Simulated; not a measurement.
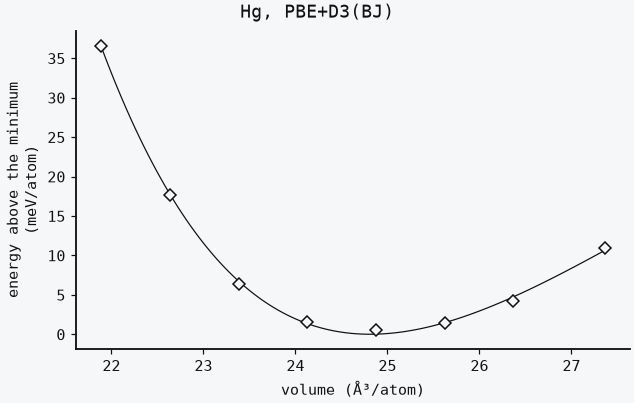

Plotted: energy above the minimum against volume for Hg, space group Fm-3m (No. 225).

Starting cell:
```cif
data_structure
_symmetry_space_group_name_H-M 'P 1'
_symmetry_Int_Tables_number 1
_cell_length_a 3.2766
_cell_length_b 3.2766
_cell_length_c 3.2766
_cell_angle_alpha 60.000
_cell_angle_beta 60.000
_cell_angle_gamma 60.000
_cell_volume 24.87
loop_
_atom_site_label
_atom_site_type_symbol
_atom_site_fract_x
_atom_site_fract_y
_atom_site_fract_z
_atom_site_occupancy
Hg1 Hg 0.00000 0.00000 0.00000 1
```

How it was computed, with an electronic-structure code: third-order Birch-Murnaghan fit to density functional energies at scaled volumes of the given relaxed cell, shape and atoms relaxed at each volume (as far as symmetry leaves them free); energies count from the fitted minimum; plane waves with PAW datasets, Γ-centred k mesh. Level: PBE with D3(BJ), no spin polarisation.

- wave cutoff: 420 eV
- k mesh: 16×16×16
- occupations: Gaussian
- smearing width: 0.1 eV

From this curve and the settings, what does the calculation give for the pressure at the same points?

The pressure falls from 4.97 GPa at volume 21.889 Å³/atom to −1.25 GPa at 27.361 Å³/atom, and changes sign near 24.84 Å³/atom.

| volume (Å³/atom) | pressure (GPa) |
| --- | --- |
| 21.889 | 4.97 |
| 22.635 | 3.14 |
| 23.381 | 1.67 |
| 24.127 | 0.60 |
| 24.874 | −0.03 |
| 25.620 | −0.44 |
| 26.366 | −0.85 |
| 27.361 | −1.25 |

Keep in mind: pressure derivative unusual.

Wall times, where recorded: PBE+D3(BJ) single point (7 runs), 2.1 to 3.3 s each; PBE+D3(BJ) cell relaxation, 6 s. They ran on one thread of Arm Neoverse V1. Launch command: `dft run input.yaml --threads 1 --pin off --max-ram 2560MiB --backend cpu --events-out ev --progress --plain --runs-dir out`. Each time covers all that its run computed. The hosts were shared with other jobs. The program was a development build.
